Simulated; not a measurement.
## Geometry relaxation of CuO (part 1 of 2)

- system: CuO (4 atoms in the cell)
- method: DFT r2SCAN+U, scalar-relativistic, plane waves, PAW, Ueff = 4 eV on Cu d, spin-polarised

The structure derives from a Materials Project entry. Figures and captions count atoms from 1; the log counts them from 0 in places.

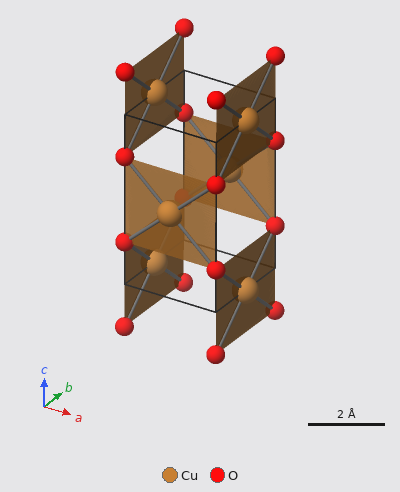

*The structure as given in the input (polyhedral view of the cell of the calculation, seen at an oblique angle; polyhedra are completed across the faces of the cell).*

The input:
```yaml
crystal:
  lattice:
    - [2.8795009639, 0.0, 0.0]
    - [0.039072758, 2.8792794796, 0.0]
    - [0.0174953863, 0.0172449008, 5.1763391994]
  atoms:
    - { symbol: Cu, position: [0.5, 0.0, 0.5], spin: -0.71 }
    - { symbol: Cu, position: [0.0, 0.5, 0.0], spin: 0.71 }
    - { symbol: O, position: [0.00157603, 0.99832822, 0.2501129] }
    - { symbol: O, position: [0.99842397, 0.00167178, 0.7498871] }
basis:
  ecutwfc: 500
kpoints:
  mp_grid: { grid: [10, 10, 6] }
hamiltonian:
  xc: r2scan
  hubbard: { sites: [{ species: Cu, l: d, u_eff: 4.0 }] }
scf:
  occupations: { method: gaussian, width: 0.02 }
output:
  forces: true
  stress: true
  eigenvalues: true
  populations: true
  write_density: true
  write_potential: true
  elf: true
  volumetric_format: npy
magnetization:
  spin_polarized: true
relax:
  adjacent_minimum: "off"
  f_tol: 0.005
  max_steps: 80
  cell: { stress_tol: 0.05 }
```

Launch command:
```bash
dft run input.yaml --threads 1 --pin off --max-ram 2560MiB --backend cpu --events-out ev --progress --plain --runs-dir out
```

What the program printed:
```
Cu: projections on atomic orbitals take those of the free atom [Ne] 3s2 3p6 3d10 4s1, of charge +0.00 (hamiltonian.pseudopotentials.projection_atoms); the dataset's partial waves leave at most 2.0e-6 of an orbital's norm unspanned inside its sphere
O: projections on atomic orbitals take those of the free atom [He] 2s2 2p4, of charge +0.00 (hamiltonian.pseudopotentials.projection_atoms); the dataset's partial waves leave at most 1.9e-8 of an orbital's norm unspanned inside its sphere
Engine: dft, x86_64-unknown-linux-gnu
Pseudopotentials: kind: paw
Pseudopotential: Cu, paw, valence charge 19, recommended cutoff 500 eV (meta_gga), Cu.paw
Pseudopotential: O, paw, valence charge 6, recommended cutoff 500 eV (meta_gga), O.paw
Functional definition: r2SCAN
  parameter k0 = 0.174
  parameter k1 = 0.065
  parameter a1 = 4.9479
  exchange = r2scan_x(k0 = k0, k1 = k1, a1 = a1)
  correlation = r2scan_c
Crystal: 4 atoms, lattice volume = 42.916 Å³
Basis set: ecut = 500 eV, 1087 PW (Γ), exchange–correlation on 96×96×160 points (64 copies of the dense FFT grid, shifted against one another)
Bands: 31, of which v1, the nominal top of the filled ones, is band 25 counted from 1 (24 counted from 0)
Symmetry: 2 space group operations
Space group: P-1 (ITA 2), of the structure as read, at distance tolerance 3.5e-5 Å
Magnetic group: BNS 2.4 (UNI 4), of the structure as read, at distance tolerance 3.5e-5 Å
k-points: 304 of 600
Non-local potential: Cu, projectors of the file, l = 0: 3, l = 1: 2, l = 2: 3, l = 3: 1
Non-local potential: O, projectors of the file, l = 0: 2, l = 1: 2, l = 2: 1
PAW form: soft (Blöchl's): semilocal exchange-correlation on the pseudo side does not see the compensation charge
PAW frozen core: Cu, regenerated for the run's functional (the file was generated under x = pbe(κ = 0.804, μ = 0.2195149727645171), c = pbe(β = 0.06672455060314922))
PAW frozen core: O, regenerated for the run's functional (the file was generated under x = pbe(κ = 0.804, μ = 0.2195149727645171), c = pbe(β = 0.06672455060314922))
PAW one-centre angular grid: Cu, 590 points (default); XC on 160 Gauss nodes
PAW one-centre angular grid: O, 302 points (default); XC on 160 Gauss nodes
Initial density: superposition of atomic densities (chi_scale 0.1, normalization cell, long waves kept (reshape's long-wave potential 0.00 eV rms))
Starting moments: Σ|m| = 1.42 μB on 2 of 4 sites
Starting magnetic order: compensated ferrimagnet; no operation exchanges its spin sublattices
Initial wavefunctions: pseudopotential atomic-orbital guess
Functional: x = r2scan, c = r2scan; τ floored in thin density (d = 2e-4 eV/Å³)
iter 1 solved again at ethr=2.83e-3 eV; its pass at ethr=3.10e-3 eV (dr2=1.42e0 eV) is discarded
SCF iter   1: F=—  HF=-14394.761434 eV  |F-HF|=—  |Δ(HF+E_count)|=         —  Δρ=6.70e-2 (↑6.67e-2 ↓6.70e-2)  dr2=1.43e0  dr2_τ=1.67e-2  dr2_m=1.20e0  M=-0.001 μB ∫|m|=0.436 μB  β_m=0.30  ethr=2.83e-3  ⟨swp⟩=1.0  Hψ=90757  notcnv=0
preconditioner: auto → Kerker (q_TF=auto, 2.799 Å⁻¹)  [metal: Δε(μ)=0.003 eV  Ē_g=14.196 eV  σ=0.020 eV  W_gap=0.10  n_scr=16 (ndim 8)  ℏωp=33.1 eV  f_vac=0.003  D(μ)=2.18/eV (n_scr^D=16)]
spin=Collinear: Kerker preconditioning applied to the charge; magnetization (m = ρ↑ − ρ↓) channel mixes plain (no charge-response kernel on spin).
SCF iter   2: F=—  HF=-14394.893953 eV  |F-HF|=—  |Δ(HF+E_count)|=   1.33e-1  Δρ=3.71e-2 (↑3.71e-2 ↓3.71e-2)  dr2=1.64e-1  dr2_τ=1.07e-2  dr2_m=4.00e-1  M=0.000 μB ∫|m|=0.583 μB  β_m=0.30  ethr=2.83e-3  ⟨swp⟩=2.0  Hψ=28374  notcnv=0  κ⁻¹=1.0e0(r=1)
SCF iter   3: F=—  HF=-14395.184430 eV  |F-HF|=—  |Δ(HF+E_count)|=   2.90e-1  Δρ=2.41e-2 (↑2.40e-2 ↓2.41e-2)  dr2=1.30e-1  dr2_τ=3.42e-3  dr2_m=1.33e-1  M=-0.001 μB ∫|m|=0.693 μB  β_m=0.30  ethr=3.27e-4  ⟨swp⟩=2.3  Hψ=31967  notcnv=0  defer=928  κ⁻¹=5.4e-3(r=2)
SCF iter   4: F=—  HF=-14395.471216 eV  |F-HF|=—  |Δ(HF+E_count)|=   2.87e-1  Δρ=1.05e-2 (↑1.05e-2 ↓1.04e-2)  dr2=2.52e-2  dr2_τ=8.61e-4  dr2_m=3.38e-2  M=0.001 μB ∫|m|=0.844 μB  β_m=1.00  ethr=2.60e-4  ⟨swp⟩=2.8  Hψ=31624  notcnv=0  defer=932  κ⁻¹=2.7e-3(r=3)
SCF iter   5: F=—  HF=-14395.578203 eV  |F-HF|=—  |Δ(HF+E_count)|=   1.07e-1  Δρ=1.42e-2 (↑1.42e-2 ↓1.37e-2)  dr2=7.08e-2  dr2_τ=5.14e-4  dr2_m=5.76e-2  M=-0.000 μB ∫|m|=1.104 μB  β_m=1.00  ethr=5.04e-5  ⟨swp⟩=2.1  Hψ=37256  notcnv=0  defer=928  κ⁻¹=8.7e-4(r=4)
SCF iter   6: F=—  HF=-14395.677228 eV  |F-HF|=—  |Δ(HF+E_count)|=   9.90e-2  Δρ=1.56e-2 (↑1.56e-2 ↓1.56e-2)  dr2=1.58e-1  dr2_τ=8.18e-4  dr2_m=5.37e-2  M=0.002 μB ∫|m|=1.340 μB  β_m=1.00  ethr=5.04e-5  ⟨swp⟩=2.0  Hψ=38718  notcnv=0  defer=917  κ⁻¹=3.7e-4(r=5)
SCF iter   7: F=—  HF=-14395.852885 eV  |F-HF|=—  |Δ(HF+E_count)|=   1.76e-1  Δρ=2.55e-2 (↑2.50e-2 ↓2.55e-2)  dr2=6.86e-1  dr2_τ=2.94e-3  dr2_m=5.79e-2  M=0.001 μB ∫|m|=1.557 μB  β_m=1.00  ethr=5.04e-5  ⟨swp⟩=2.7  Hψ=37892  notcnv=0  defer=925  κ⁻¹=1.4e-5(r=6)
SCF iter   8: F=—  HF=-14395.890701 eV  |F-HF|=—  |Δ(HF+E_count)|=   3.78e-2  Δρ=1.99e-2 (↑1.98e-2 ↓1.99e-2)  dr2=5.27e-1  dr2_τ=1.47e-3  dr2_m=6.53e-3  M=0.000 μB ∫|m|=1.624 μB  β_m=1.00  ethr=5.04e-5  ⟨swp⟩=2.1  Hψ=37170  notcnv=0  defer=928  κ⁻¹=1.2e-5(r=7)
SCF iter   9: F=—  HF=-14395.894140 eV  |F-HF|=—  |Δ(HF+E_count)|=   3.44e-3  Δρ=4.32e-3 (↑4.32e-3 ↓4.16e-3)  dr2=8.52e-3  dr2_τ=1.43e-3  dr2_m=2.90e-3  M=0.000 μB ∫|m|=1.600 μB  β_m=0.30  ethr=5.04e-5  ⟨swp⟩=3.0  Hψ=40749  notcnv=0  defer=942
Mixer restart at iter 9: flushing history
spin-set hold released at iteration 9 (site moments contracting): the magnetisation degrees of freedom join the quasi-Newton model from the next iteration; the mixer history was flushed
SCF iter  10: F=—  HF=-14395.976510 eV  |F-HF|=—  |Δ(HF+E_count)|=   8.24e-2  Δρ=3.02e-3 (↑3.02e-3 ↓2.95e-3)  dr2=8.40e-3  dr2_τ=6.55e-5  dr2_m=1.99e-4  M=0.000 μB ∫|m|=1.626 μB  β_m=0.30  ethr=1.70e-5  ⟨swp⟩=2.0  Hψ=38745  notcnv=0  defer=941  κ⁻¹=1.0e0(r=1)
SCF iter  11: F=—  HF=-14396.052607 eV  |F-HF|=—  |Δ(HF+E_count)|=   7.61e-2  Δρ=3.75e-3 (↑3.75e-3 ↓3.71e-3)  dr2=8.93e-3  dr2_τ=4.08e-5  dr2_m=2.87e-3  M=0.000 μB ∫|m|=1.665 μB  β_m=0.30  ethr=1.68e-5  ⟨swp⟩=2.0  Hψ=35822  notcnv=0  defer=941  κ⁻¹=9.9e-2(r=2)
SCF iter  12: F=—  HF=-14396.074405 eV  |F-HF|=—  |Δ(HF+E_count)|=   2.18e-2  Δρ=3.51e-3 (↑3.51e-3 ↓3.47e-3)  dr2=6.19e-3  dr2_τ=3.75e-5  dr2_m=3.17e-3  M=0.000 μB ∫|m|=1.688 μB  β_m=0.30  ethr=1.68e-5  ⟨swp⟩=2.0  Hψ=36128  notcnv=0  defer=941  κ⁻¹=5.4e-2(r=3)
SCF iter  13: F=—  HF=-14396.083985 eV  |F-HF|=—  |Δ(HF+E_count)|=   9.58e-3  Δρ=8.18e-4 (↑8.14e-4 ↓8.18e-4)  dr2=7.31e-4  dr2_τ=1.04e-5  dr2_m=1.34e-5  M=0.000 μB ∫|m|=1.718 μB  β_m=0.30  ethr=1.24e-5  ⟨swp⟩=2.0  Hψ=34954  notcnv=0  defer=941  κ⁻¹=8.9e-4(r=4)
SCF iter  14: F=—  HF=-14396.084065 eV  |F-HF|=—  |Δ(HF+E_count)|=   7.97e-5  Δρ=4.39e-4 (↑4.31e-4 ↓4.39e-4)  dr2=1.32e-4  dr2_τ=1.09e-6  dr2_m=1.55e-5  M=0.000 μB ∫|m|=1.719 μB  β_m=0.30  ethr=1.46e-6  ⟨swp⟩=2.0  Hψ=32793  notcnv=0  defer=940  κ⁻¹=7.7e-5(r=5)
SCF iter  15: F=—  HF=-14396.084152 eV  |F-HF|=—  |Δ(HF+E_count)|=   8.65e-5  Δρ=2.70e-4 (↑2.70e-4 ↓2.70e-4)  dr2=7.38e-5  dr2_τ=5.70e-7  dr2_m=8.29e-7  M=0.000 μB ∫|m|=1.718 μB  β_m=0.30  ethr=2.64e-7  ⟨swp⟩=2.2  Hψ=33225  notcnv=0  defer=940  κ⁻¹=7.4e-5(r=6)
SCF iter  16: F=—  HF=-14396.084197 eV  |F-HF|=—  |Δ(HF+E_count)|=   4.50e-5  Δρ=1.06e-4 (↑1.04e-4 ↓1.06e-4)  dr2=9.08e-6  dr2_τ=8.22e-8  dr2_m=1.91e-6  M=0.000 μB ∫|m|=1.717 μB  β_m=0.30  ethr=1.48e-7  ⟨swp⟩=2.0  Hψ=33726  notcnv=0  defer=940  κ⁻¹=1.0e-5(r=7)
SCF iter  17: F=—  HF=-14396.084202 eV  |F-HF|=—  |Δ(HF+E_count)|=   5.16e-6  Δρ=5.45e-5 (↑5.37e-5 ↓5.45e-5)  dr2=2.05e-6  dr2_τ=3.99e-8  dr2_m=2.96e-7  M=0.000 μB ∫|m|=1.717 μB  β_m=0.30  ethr=1.82e-8  ⟨swp⟩=2.0  Hψ=27026  notcnv=0  defer=940  κ⁻¹=8.1e-6(r=8)
SCF iter  18: F=—  HF=-14396.084205 eV  |F-HF|=—  |Δ(HF+E_count)|=   2.98e-6  Δρ=4.42e-5 (↑4.38e-5 ↓4.42e-5)  dr2=1.44e-6  dr2_τ=8.62e-9  dr2_m=3.07e-8  M=0.000 μB ∫|m|=1.718 μB  β_m=0.30  ethr=4.09e-9  ⟨swp⟩=2.0  Hψ=32475  notcnv=0  defer=940  κ⁻¹=1.7e-6(r=8)
SCF iter  19: F=—  HF=-14396.084206 eV  |F-HF|=—  |Δ(HF+E_count)|=   7.80e-7  Δρ=2.44e-5 (↑2.44e-5 ↓2.40e-5)  dr2=4.51e-7  dr2_τ=2.78e-9  dr2_m=9.93e-8  M=0.000 μB ∫|m|=1.718 μB  β_m=0.30  ethr=2.88e-9  ⟨swp⟩=2.0  Hψ=32571  notcnv=0  defer=940  κ⁻¹=1.7e-6(r=8)
SCF iter  20: F=-14396.084206 eV  HF=-14396.084205 eV  |F-HF|=5.48e-8  |Δ(HF+E_count)|=   5.69e-8  Δρ=4.60e-6 (↑4.50e-6 ↓4.60e-6)  dr2=1.02e-8  dr2_τ=3.23e-10  dr2_m=1.07e-9  M=0.000 μB ∫|m|=1.718 μB  ethr=2.00e-10  ⟨swp⟩=9.8  Hψ=120367  notcnv=0
SCF 1 converged in 20 iterations: F = -14396.084206 eV  dr2 = 1.02e-8
  greatest PAW one-centre occupation: 1.000 electrons in one spin orbital (limit 2), on the Cu atom at site 1 (counted from 0), in its partial waves of l = 0
relax step   1: F+E_penalty+E_count = -14396.08420552 eV  Δ(F+E_penalty+E_count) = +0.000e0 eV  max|allowed force component| = 1.618e-2 eV/Å  Δτ_max = 0.0000 Å  P = +1.480 GPa  Ω = 42.916 Å³  (20 SCF iters, dr2 threshold 1.00e-7 eV, accepted)
Crystal: 4 atoms, lattice volume = 43.083 Å³
Basis set: ecut = 500 eV, 1093 PW (Γ), exchange–correlation on 96×96×160 points (64 copies of the dense FFT grid, shifted against one another)
Initial density: handed on by an earlier stage of this run
Starting moments: Σ|m| = 1.42 μB on 2 of 4 sites; this step starts from the density that it was given
Initial wavefunctions: those handed on with the density
iter 1 solved again at ethr=2.86e-7 eV; its pass at ethr=3.10e-3 eV (dr2=1.43e-4 eV) is discarded
SCF iter   1: F=—  HF=-14396.084795 eV  |F-HF|=—  |Δ(HF+E_count)|=         —  Δρ=3.87e-4 (↑3.87e-4 ↓3.54e-4)  dr2=1.23e-4  dr2_τ=1.44e-4  dr2_m=6.61e-6  M=0.000 μB ∫|m|=1.718 μB  β_m=0.30  ethr=2.86e-7  ⟨swp⟩=2.0  Hψ=84557  notcnv=0
preconditioner: auto → none  [insulator: Δε(μ)=0.780 eV  Ē_g=14.290 eV  σ=0.020 eV  W_gap=1.00  n_scr=16 (ndim 8)  ℏωp=33.0 eV  f_vac=0.053  D(μ)=0.00/eV (n_scr^D=0)  ε∞_Penn≈6.3]
SCF iter   2: F=—  HF=-14396.085315 eV  |F-HF|=—  |Δ(HF+E_count)|=   5.20e-4  Δρ=1.29e-4 (↑1.29e-4 ↓1.27e-4)  dr2=1.46e-5  dr2_τ=2.70e-7  dr2_m=1.28e-6  M=0.000 μB ∫|m|=1.719 μB  β_m=0.30  ethr=2.46e-7  ⟨swp⟩=2.0  Hψ=34902  notcnv=0  κ⁻¹=1.0e0(r=1)
SCF iter   3: F=—  HF=-14396.085311 eV  |F-HF|=—  |Δ(HF+E_count)|=   3.43e-6  Δρ=7.44e-5 (↑7.44e-5 ↓6.94e-5)  dr2=2.94e-6  dr2_τ=1.19e-7  dr2_m=6.94e-7  M=0.000 μB ∫|m|=1.719 μB  β_m=0.30  ethr=2.91e-8  ⟨swp⟩=2.0  Hψ=28204  notcnv=0  κ⁻¹=2.6e-2(r=2)
SCF iter   4: F=—  HF=-14396.085313 eV  |F-HF|=—  |Δ(HF+E_count)|=   1.94e-6  Δρ=4.30e-5 (↑4.10e-5 ↓4.30e-5)  dr2=6.27e-7  dr2_τ=4.06e-8  dr2_m=3.01e-7  M=0.000 μB ∫|m|=1.719 μB  β_m=0.30  ethr=5.89e-9  ⟨swp⟩=2.1  Hψ=28848  notcnv=0  κ⁻¹=5.1e-3(r=3)
iter 5 did not close the SCF: its close was put off for a magnetic moment that had not settled (scf_convergence_deferred on its scf_iter line)
SCF iter   5: F=-14396.085315 eV  HF=-14396.085314 eV  |F-HF|=7.52e-7  |Δ(HF+E_count)|=   7.21e-7  Δρ=2.93e-5 (↑2.83e-5 ↓2.93e-5)  dr2=2.37e-7  dr2_τ=1.61e-8  dr2_m=1.54e-7  M=0.000 μB ∫|m|=1.719 μB  β_m=0.30  ethr=8.00e-10  ⟨swp⟩=8.0  Hψ=118350  notcnv=0  κ⁻¹=5.5e-4(r=4)
SCF iter   6: F=-14396.085315 eV  HF=-14396.085315 eV  |F-HF|=1.20e-8  |Δ(HF+E_count)|=   8.47e-7  Δρ=8.55e-6 (↑8.55e-6 ↓7.02e-6)  dr2=3.28e-8  dr2_τ=4.57e-10  dr2_m=1.14e-8  M=0.000 μB ∫|m|=1.719 μB  ethr=4.74e-10  ⟨swp⟩=5.0  Hψ=115212  notcnv=0
SCF 2 converged in 6 iterations: F = -14396.085315 eV  dr2 = 3.28e-8
relax step   2: F+E_penalty+E_count = -14396.08531485 eV  Δ(F+E_penalty+E_count) = -1.109e-3 eV  max|allowed force component| = 7.700e-3 eV/Å  Δτ_max = 0.0004 Å  P = +0.746 GPa  Ω = 43.083 Å³  energy of the carried Pulay correction = -1.486e-4 eV  (6 SCF iters, dr2 threshold 4.00e-7 eV, accepted)
Crystal: 4 atoms, lattice volume = 43.261 Å³
iter 1 solved again at ethr=3.08e-7 eV; its pass at ethr=3.10e-3 eV (dr2=1.54e-4 eV) is discarded
SCF iter   1: F=—  HF=-14396.085015 eV  |F-HF|=—  |Δ(HF+E_count)|=         —  Δρ=3.91e-4 (↑3.91e-4 ↓3.79e-4)  dr2=1.32e-4  dr2_τ=1.55e-4  dr2_m=7.18e-6  M=0.000 μB ∫|m|=1.719 μB  β_m=0.30  ethr=3.08e-7  ⟨swp⟩=2.0  Hψ=84656  notcnv=0
preconditioner: auto → none  [insulator: Δε(μ)=0.783 eV  Ē_g=14.256 eV  σ=0.020 eV  W_gap=1.00  n_scr=16 (ndim 8)  ℏωp=32.9 eV  f_vac=0.055  D(μ)=0.00/eV (n_scr^D=0)  ε∞_Penn≈6.3]
SCF iter   2: F=—  HF=-14396.085591 eV  |F-HF|=—  |Δ(HF+E_count)|=   5.76e-4  Δρ=1.36e-4 (↑1.34e-4 ↓1.36e-4)  dr2=1.62e-5  dr2_τ=2.79e-7  dr2_m=1.45e-6  M=0.000 μB ∫|m|=1.720 μB  β_m=0.30  ethr=2.64e-7  ⟨swp⟩=2.0  Hψ=36450  notcnv=0  κ⁻¹=1.0e0(r=1)
SCF iter   3: F=—  HF=-14396.085587 eV  |F-HF|=—  |Δ(HF+E_count)|=   3.77e-6  Δρ=7.34e-5 (↑7.34e-5 ↓7.07e-5)  dr2=3.06e-6  dr2_τ=1.23e-7  dr2_m=7.64e-7  M=0.000 μB ∫|m|=1.719 μB  β_m=0.30  ethr=3.24e-8  ⟨swp⟩=2.0  Hψ=27955  notcnv=0  κ⁻¹=2.4e-2(r=2)
SCF iter   4: F=—  HF=-14396.085590 eV  |F-HF|=—  |Δ(HF+E_count)|=   2.33e-6  Δρ=4.56e-5 (↑4.17e-5 ↓4.56e-5)  dr2=7.34e-7  dr2_τ=4.44e-8  dr2_m=3.54e-7  M=0.000 μB ∫|m|=1.719 μB  β_m=0.30  ethr=6.12e-9  ⟨swp⟩=2.0  Hψ=29071  notcnv=0  κ⁻¹=5.3e-3(r=3)
SCF iter   5: F=—  HF=-14396.085591 eV  |F-HF|=—  |Δ(HF+E_count)|=   8.32e-7  Δρ=3.07e-5 (↑2.93e-5 ↓3.07e-5)  dr2=2.64e-7  dr2_τ=1.73e-8  dr2_m=1.87e-7  M=0.000 μB ∫|m|=1.719 μB  β_m=0.30  ethr=8.00e-10  ⟨swp⟩=8.0  Hψ=118892  notcnv=0  κ⁻¹=4.7e-4(r=4)
SCF iter   6: F=-14396.085592 eV  HF=-14396.085592 eV  |F-HF|=2.29e-8  |Δ(HF+E_count)|=   1.10e-6  Δρ=1.20e-5 (↑9.35e-6 ↓1.20e-5)  dr2=6.13e-8  dr2_τ=7.45e-10  dr2_m=2.17e-8  M=0.000 μB ∫|m|=1.719 μB  ethr=5.27e-10  ⟨swp⟩=8.8  Hψ=120867  notcnv=0
SCF 3 converged in 6 iterations: F = -14396.085592 eV  dr2 = 6.13e-8
relax step   3: F+E_penalty+E_count = -14396.08559164 eV  Δ(F+E_penalty+E_count) = -2.768e-4 eV  max|allowed force component| = 9.891e-4 eV/Å  Δτ_max = 0.0003 Å  P = +0.011 GPa  Ω = 43.261 Å³  energy of the carried Pulay correction = -3.060e-4 eV  (6 SCF iters, dr2 threshold 4.00e-7 eV, accepted)
Initial wavefunctions: pseudopotential atomic-orbital guess (no wavefunctions were taken with the density)
iter 1 solved again at ethr=7.13e-8 eV; its pass at ethr=3.10e-3 eV (dr2=3.57e-5 eV) is discarded
```

Cost: a run of the r2SCAN+U cell relaxation behind this (4 atoms in its input) took 14 min of wall time on one thread of Intel Xeon Platinum 8259CL (Skylake/Cascade Lake), with a peak memory of 1.4 GiB. The host was shared, so the time is rough. The program was a development build.
